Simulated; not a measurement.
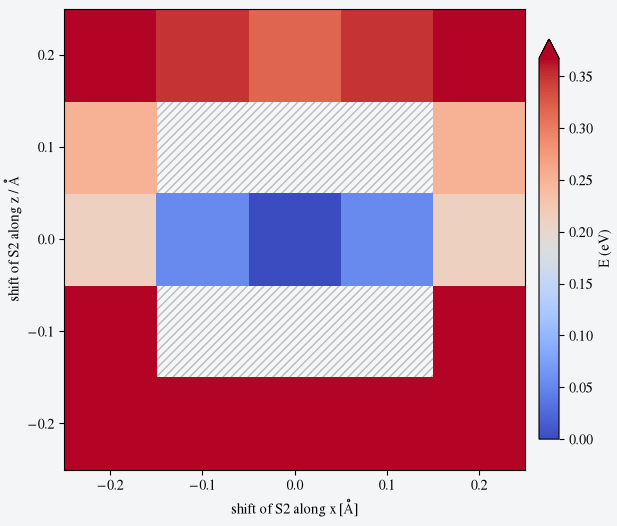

Energy landscape of WS2 (R3m, No. 160; 3 atoms in the cell). 
- Atom S2 is moved over a plane while all other atoms and the cell stay fixed (its periodic images move with it) (x along [0 1 0], y along [2 1 0], z along [0 0 −1] of the conventional cell).
- First axis: shift of S2 along x. Second axis: shift of S2 along z.
- The grid has 5 × 5 points; 11 points were computed and 8 follow by symmetry. At 6 points there is no value.
- Points are written as (first, second).
- All energies are given in eV per cell relative to the lowest grid point.
- Computed with DFT PBEsol, scalar-relativistic, plane waves, PAW. Settings: cutoff 420 eV, k-mesh 12×12×12, gaussian smearing 0.05 eV, no spin polarisation.

Drawn: one coloured cell a grid point, one colour for all values above the top of the scale, hatched blanks where no value was computed. 

Describe this landscape.

Answer. The lowest grid point is at (0.0 Å, 0.0 Å). The highest grid point, (−0.2 Å, −0.2 Å), lies 0.764 eV above the lowest.

Grid values (eV):

```tsv
shift of S2 along z ↓, shift of S2 along x →	−0.2	−0.1	0.0	0.1	0.2
0.2	0.447	0.350	0.318	0.350	0.447
0.1	0.252	–	–	–	0.252
0.0	0.212	0.053	0.000	0.053	0.212
−0.1	0.368	–	–	–	0.368
−0.2	0.764	0.509	0.424	0.509	0.764
```
